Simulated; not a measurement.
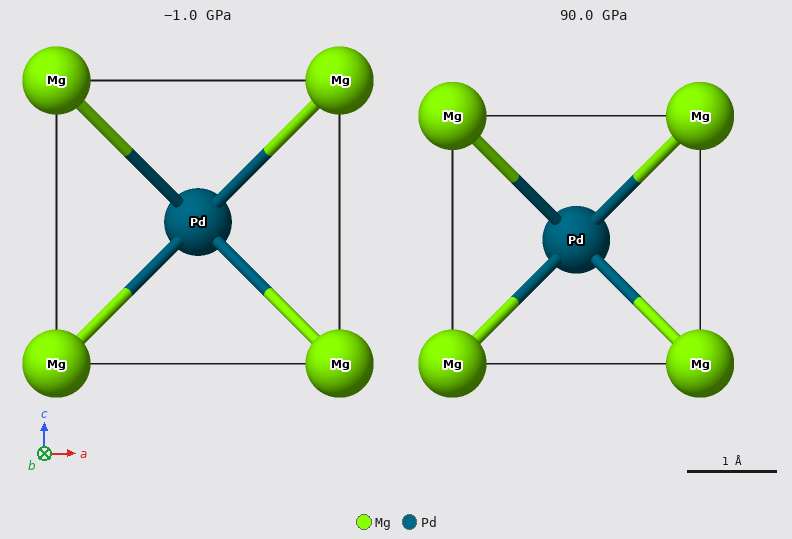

Solid MgPd (set up in Pm-3m), relaxed (cell and atoms) at several target pressures. The picture shows the first and the last member. Style: ball-and-stick. Shown: the cell of the calculation, along the b axis.

Computed with an electronic-structure code: DFT PBE, scalar-relativistic, plane waves, PAW. Set-up: plane-wave cutoff 420 eV; k-point mesh 14 × 14 × 14; occupations gaussian; smearing width 0.1 eV; no spin polarisation; cell and atoms relaxed; force threshold 0.008 eV/Å.

```tsv
pressure (GPa)	volume (Å³/atom)	a (Å)
−1.0	16.350	3.198
0.0	16.172	3.186
1.0	16.009	3.175
4.0	?	?
12.0	14.608	3.080
25.0	13.544	3.003
50.0	12.228	2.903
90.0	10.946	2.797
```

Question: One row is withheld. What does the calculation give there?

Answer: Murnaghan's form V = V₀(1 + B′P/B₀)^(−1/B′), with V₀ = 16.172 Å³ from the row at zero pressure, fits the other rows with B₀ = 97.0 GPa and B′ = 3.96 (largest miss 0.016 Å³). At 4.0 GPa it gives 16.172 × (1 + 3.96 × 4.0/97.0)^(−1/3.96) = 15.566 Å³ per atom. The calculation gives 15.550 Å³/atom (a = 3.145 Å). The estimate is 0.016 Å³/atom too high. From the first member to the last: Mg–Mg 3.198 → 2.797 Å, Mg–Pd 2.769 → 2.423 Å.

The whole series:

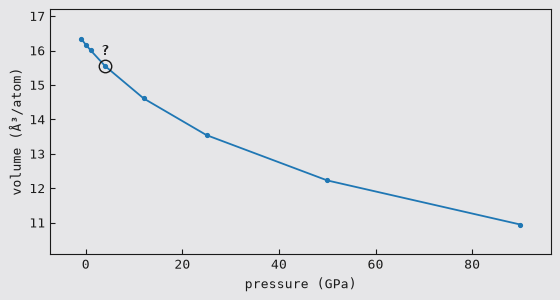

Run times: 8 of the runs behind this (inputs of 2 atoms) took 5.2 to 16 s of wall time each (median 8.6 s), on one thread of Arm Neoverse V1 (where recorded). For example: PBE cell relaxation, 16 s. Launch command of the longest: `dft run input.yaml --threads 1 --pin off --max-ram 2560MiB --backend cpu --events-out ev --progress --plain --runs-dir out`. Some hosts were shared with other jobs. The program was a development build.
